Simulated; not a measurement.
A structure file:

```
CELL_PARAMETERS angstrom
3.25230 0.00000 0.00000
0.00000 3.25230 0.00000
0.00000 0.00000 4.99738
ATOMIC_POSITIONS crystal
In 0.00000 0.00000 0.00000
In 0.50000 0.50000 0.50000
```

Q: Give a crystallographic description of this input.

A: The element is indium. Space group: I4/mmm (No. 139). Lattice: body-centred tetragonal. The cell holds two atoms. Each In atom has twelve In in a cuboctahedral arrangement at 3.25 to 3.40 Å around it. The bonds build a three-dimensional framework.

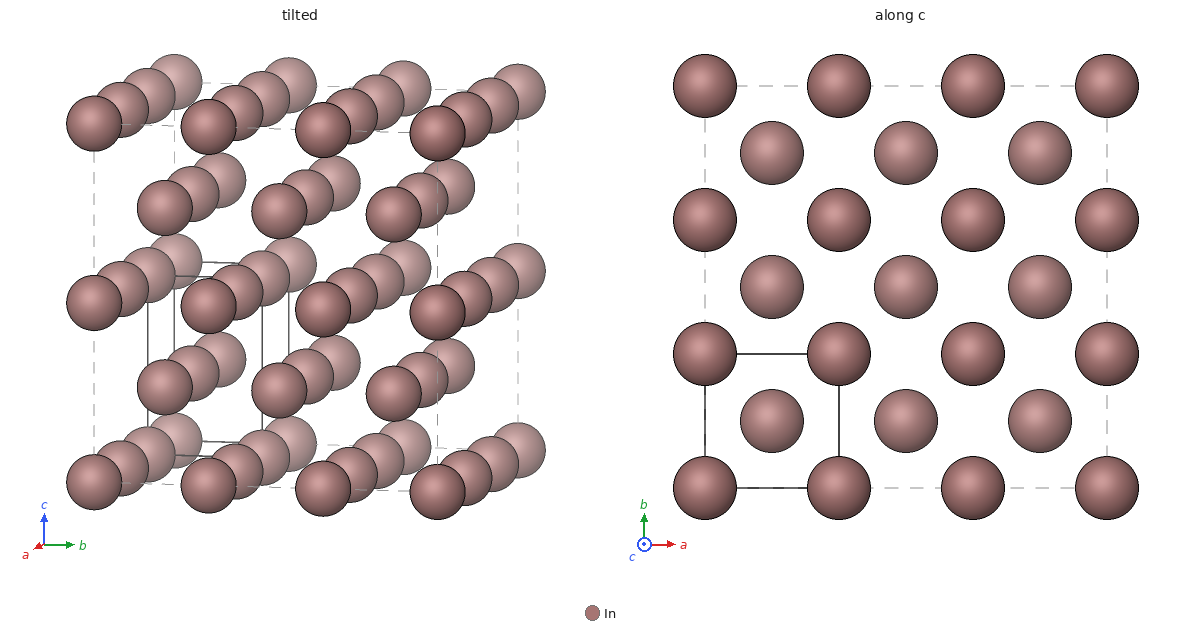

The figure gives a spheres-only picture of the atoms, viewed slightly off an axis and along the c axis. The solid box is one conventional unit cell, and 3×3×2 cells are shown. Colours: indium brown.

Its origin is a structure as deposited in the Crystallography Open Database. The cell was then strained or its atoms displaced on purpose. It went into a calculation with the program.

The run behind this took 40 s of wall time on one thread of Arm Neoverse V1, with a peak memory of 0.58 GiB. The host was shared, so the time is rough. The program was a development build.
